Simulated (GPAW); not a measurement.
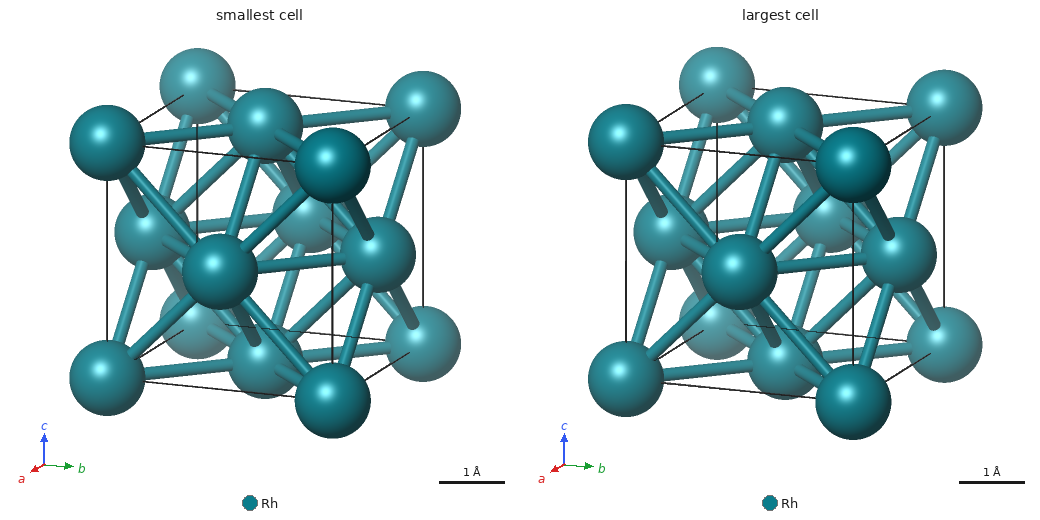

Rh, face-centred cubic (Cu type), space group Fm-3m (No. 225), relaxed (cell and atoms, zero pressure) with five choices of dispersion term on top of PBEsol; the smallest and the largest of the relaxed conventional cells are drawn to one scale (sticks follow a distance rule). The start was a measured structure from the Crystallography Open Database.

Alike in all runs: GPAW 26.7.0; functional PBEsol; potentials PAW data sets generated in the run's folder for this functional; cutoff 600 eV; k mesh 12 × 12 × 12 on the run's cell of 1 atom; occupations fermi-dirac, width 0.05 eV; no spin polarisation; no spin-orbit coupling. All runs are metallic.

```tsv
level	volume (Å³/atom)	a (Å)
D3	?	?
D3(BJ)-ATM	13.36	3.766
D3(BJ)	13.27	3.758
none	13.60	3.789
D4	13.37	3.767
```

What does D3 give?

Answer. Volume 13.29 Å³/atom; a 3.760 Å. That is between D3(BJ) and D3(BJ)-ATM in volume.

Order the levels by the relaxed volume, smallest first.

Answer. D3(BJ) (13.27 Å³/atom), D3 (13.29 Å³/atom), D3(BJ)-ATM (13.36 Å³/atom), D4 (13.37 Å³/atom), none (13.60 Å³/atom). Rows within a few tenths of a per cent can't be told apart.

The deposited cell has 13.67 Å³/atom. Which level comes closest?

Answer. none, off by −0.5 %; the range runs from −2.9 to −0.5 %. The runs are static, without thermal expansion or zero-point motion.

Caveat: later steps reuse the first step's grids; pairwise dispersion terms can overbind metals strongly.

Time and hardware: 5 timed runs behind this took 22 to 32 s of wall time each (median 29 s), on one thread of Arm Neoverse V1. For example: PBEsol cell relaxation, 22 s; PBEsol+D3 cell relaxation, 29 s; PBEsol+D3(BJ) cell relaxation, 29 s; PBEsol+D4 cell relaxation, 32 s. Each time covers all that its run computed. The hosts were shared with other jobs.
